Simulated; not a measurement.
AlN

Input file:

```
crystal:
  lattice:
    - [0.0, 2.1839935596, 2.1839935596]
    - [2.1839935596, 0.0, 2.1839935596]
    - [2.1839935596, 2.1839935596, 0.0]
  atoms:
    - { symbol: Al, position: [0.0, 0.0, 0.0] }
    - { symbol: "N", position: [0.75, 0.75, 0.75] }
basis:
  ecutwfc: 420
kpoints:
  mp_grid: { grid: [10, 10, 10] }
hamiltonian:
  xc: pbesol
scf:
  occupations: { method: gaussian, width: 0.02 }
output:
  forces: true
  stress: true
  eigenvalues: true
  write_density: true
  write_potential: true
  elf: true
  volumetric_format: npy
relax:
  adjacent_minimum: "off"
  f_tol: 0.005
  max_steps: 80
  cell: { stress_tol: 0.05 }
```

Launched as:

```sh
dft run input.yaml --threads 2 --pin off --max-ram 5120MiB --backend cpu --events-out ev --progress --plain --runs-dir out
```

Below, planes, directions and counts refer to the conventional cell (a = 4.38 Å, b = 4.38 Å, c = 4.38 Å, α = 90.00°, β = 90.00°, γ = 90.00°).

The fields are those of the relaxed geometry.

Space group F-43m; a cell that goes back to a database of computed crystals (as listed there, or changed since), not necessarily the ambient phase.

Computed with DFT PBEsol, scalar-relativistic, plane waves, PAW.

### What will maps of the valence pseudo-density and electron localisation function show?

Al–N (1.90 Å): ρ is about 0.68 e/Å³ halfway; the ELF peaks at about 0.90 in the valence shell of N, 0.8 Å from its nucleus, and is about 0.85 at the midpoint.

### Does the calculation give a band gap?

It is gapped, with a Kohn–Sham gap of 3.2 eV on the k-point mesh, an upper bound to the gap of this method.

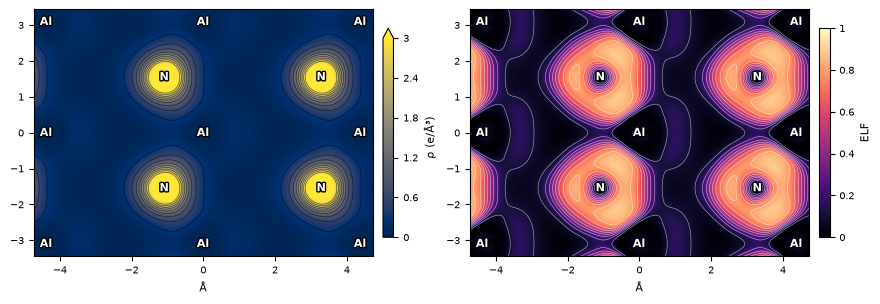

Computed valence pseudo-density and electron localisation function on the (101) plane of the conventional cell, in this order. 

Core electrons are frozen (PAW), and the valence fields are smoothed inside the atomic spheres.
